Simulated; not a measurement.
# Calculations on MoP and related structures

Part 1: Relaxation

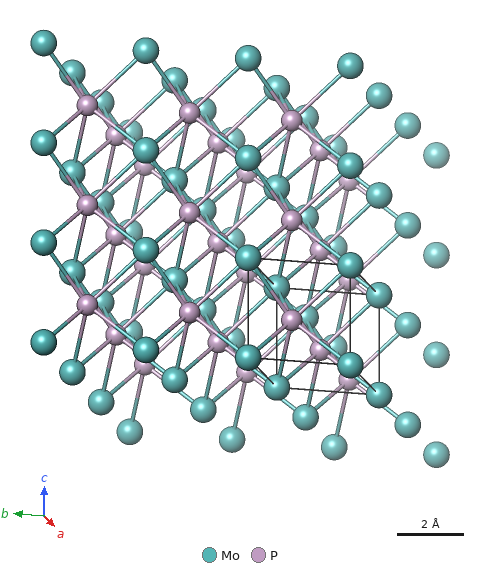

Starting structure of a crystal of MoP (set up in P-6m2). The picture is a ball-and-stick view of the cell of the calculation, repeated 3 × 3 × 3 with one cell outlined, seen from a free direction.

These are results of DFT PBE, scalar-relativistic, plane waves, PAW, not measurements.

Input file:
```yaml
crystal:
  lattice:
    - [3.2230000535, 0.0, 0.0]
    - [-1.6115000268, 2.7911999227, 0.0]
    - [0.0, 0.0, 3.191]
  atoms:
    - { symbol: Mo, position: [0.0, 0.0, 0.0] }
    - { symbol: P, position: [0.3333333333, 0.6666666667, 0.5] }
basis:
  ecutwfc: 420
kpoints:
  mp_grid: { grid: [18, 18, 14] }
hamiltonian:
  xc: pbe
scf:
  occupations: { method: gaussian, width: 0.1 }
output:
  forces: true
  stress: true
  eigenvalues: true
  write_density: true
  write_potential: true
  elf: true
  volumetric_format: npy
relax:
  adjacent_minimum: "off"
  f_tol: 0.005
  max_steps: 80
  cell: { stress_tol: 0.05 }
```

Launched with:
```bash
dft run input.yaml --threads 4 --pin off --max-ram 10240MiB --backend cpu --events-out ev --progress --plain --runs-dir out
```

Q: Where does the relaxation end?

A: The atoms keep their places relative to the cell (all moves are under 0.005 Å). Cell: a = b 3.223 → 3.241 Å (+0.6 %), c 3.191 → 3.195 Å (+0.1 %). Volume +1.3 %. Among the contacts that change: Mo1–P2 2.451 → 2.460 Å. The space group stays P-6m2 (No. 187). Over 2 accepted moves (3 points after the start) the energy falls by 1.5 meV per atom. All forces vanish by symmetry, so only the cell relaxes. Pressure: 2.69 GPa at the start and −0.01 GPa at the end. The SCF was repeated once at an unchanged geometry on a basis and grid sized afresh for the cell, which shifted the energy by less than 0.05 meV per atom at most.

Part 2: Relaxation

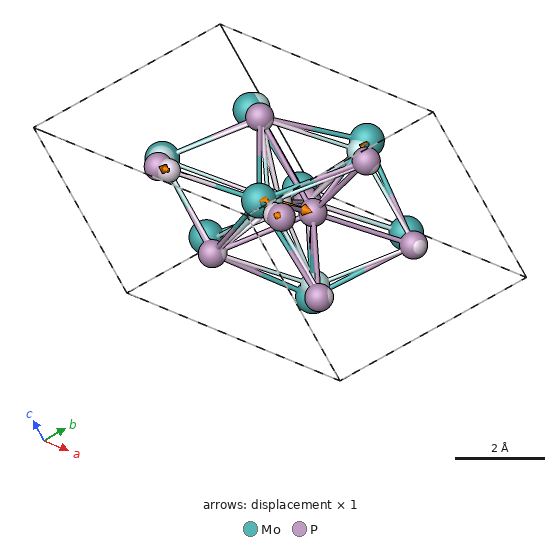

This is a relaxation of a defect cell of composition Mo8P9. The starting structure is drawn faded, the final one solid; orange arrows show the displacements, at their true length.

The picture is a ball-and-stick view of the cell of the calculation (origin shifted), seen from a free direction.

Case: P interstitial, charge +0, atoms relaxed.

The calculation used DFT PBE, scalar-relativistic, plane waves, PAW. Set-up: plane-wave cutoff 420 eV; k-point mesh 4 × 4 × 4; occupations gaussian; smearing width 0.1 eV; no spin polarisation; atoms relaxed in a fixed cell; force threshold 0.02 eV/Å; at most 60 steps.

Q: Atoms of which element are displaced furthest, and by how much?

A: Phosphorus: up to 0.88 Å, against 0.31 Å for molybdenum.

Q: Describe the change and its energy.

A: After 8 accepted moves (9 points after the start) the energy has fallen by 5.320 eV per cell of the calculation. The largest force component goes from 7.8 to 0.0056 eV/Å. 1 step only repeated the SCF at the same geometry. A P atom moves most: 0.88 Å roughly along +a. By element the largest moves are P 0.88 Å, Mo 0.31 Å. The lattice vectors keep their values. Some distances before and after: Mo–P 2.862 → 3.653 Å, P–P 3.221 → 2.484 Å, Mo–P 2.953 → 3.653 Å, P–P 3.138 → 2.484 Å. Bond angles that change, for instance: Mo–P–P 174.1° → 140.0°, P–P–P 114.1° → 83.1°, Mo–P–P 169.9° → 140.0°. Cost: 3.3 min on 4 threads of Oxide Virtual Turin-like Processor (Zen 5) (shared host), peak memory 1.2 GiB.

Limits of the set-up: the periodic images lie only 6.4 Å apart, so the values are limited by the cell's size.

Part 3: Path

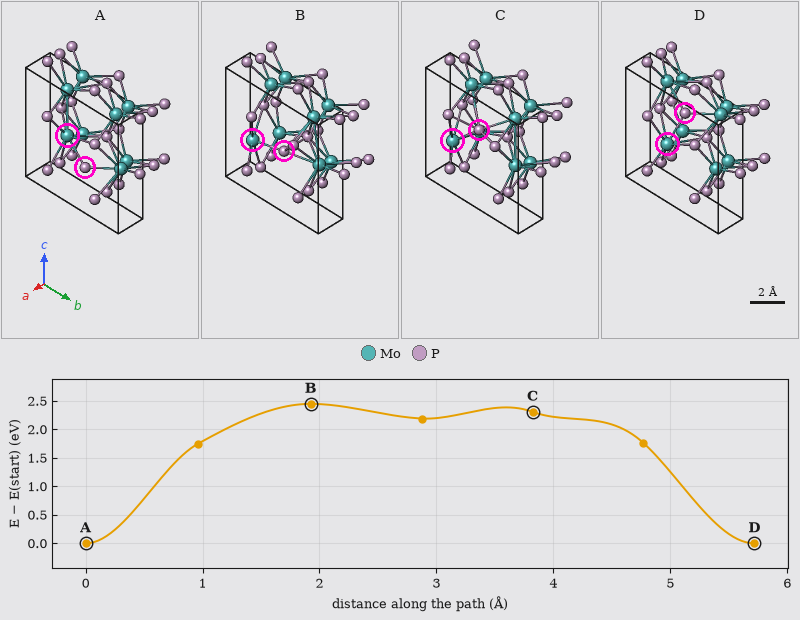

A search for the minimum-energy path of a defect cell of composition Mo8P9 (17 atoms in the cell) by the nudged elastic band. Images are numbered from 0 (start) to 6 (end). Frames A to D are images 0, 2, 4, 6. The picture is a ball-and-stick view of the simulation cell (origin moved), seen slightly off an axis. The atoms that move most are ringed. Bonds to atoms that aren't drawn are left out.

These are results of an electronic-structure code, DFT PBE, scalar-relativistic, plane waves, PAW, not measurements. Set-up: plane-wave cutoff 420 eV; k-point mesh 4 × 4 × 4; Gaussian smearing 0.1 eV; 5 movable images; climbing image.

What happens along the path, and what is the barrier?

Answer. The barrier is about 2.45 eV in both directions, with image 2 at the top; the ends have the same energy. The profile has 2 maxima (images 2, 4) with a dip at image 3 (+2.19 eV), so the process runs in steps. The path has more than one stage, and so few images may leave a stage unresolved. A P atom travels furthest, 3.24 Å from end to end, along +c, on a path that bends up to 0.47 Å away from the straight line. At the highest image its nearest neighbour (P) is 2.11 Å away, against 2.17 Å at the start, and the surrounding atoms stand up to 1.04 Å off the mean of their end positions. The band converged in 41 iterations. The largest component of the band force went from 280 to 0.031 eV/Å. The climbing image converged on the top of the path. Its curvatures weren't checked.

Limits of the set-up: the periodic images lie only 6.4 Å apart, so the values are limited by the cell's size.

Cost: 65 min on 4 threads of Oxide Virtual Turin-like Processor (Zen 5), on a shared host, peak memory 3.9 GiB.
